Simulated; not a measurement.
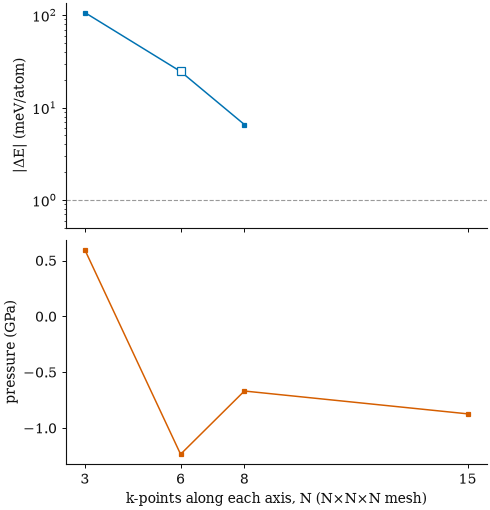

One cell, run at 4 values of the k-point mesh.
ThTe (Pm-3m, 2 atoms in the cell); DFT, PBE, PAW with the program's default frozen-core files, scalar-relativistic; cutoff 420 eV, Fermi–Dirac smearing of 0.05 eV.
ΔE is the free energy less its value at the densest setting, 15×15×15.
Dashed lines or grey bands mark the tolerance: 1 meV/atom.
On logarithmic panels, open markers lie below the reference value and filled ones above.

> What is enough for the free energy to 1 meV/atom?

The free energy at the last setting but one, 8×8×8, is still more than 1 meV/atom from the densest setting's value, so the scan doesn't show it converged. It is off by 110 meV/atom at 3×3×3, 25 meV/atom at 6×6×6 and 6.6 meV/atom at 8×8×8.

> How does the pressure behave (tolerance 0.1 GPa)?

The pressure at the last setting but one, 8×8×8, is still more than 0.1 GPa from the densest setting's value, so the scan doesn't show it converged. It is 0.59 GPa at 3×3×3, −1.23 GPa at 6×6×6, −0.67 GPa at 8×8×8 and −0.87 GPa at 15×15×15.

Cost: 4 timed runs behind this (inputs of 2 atoms) took 3.4 to 8.7 s of wall time each, on one thread (processor not recorded). The program was a development build.
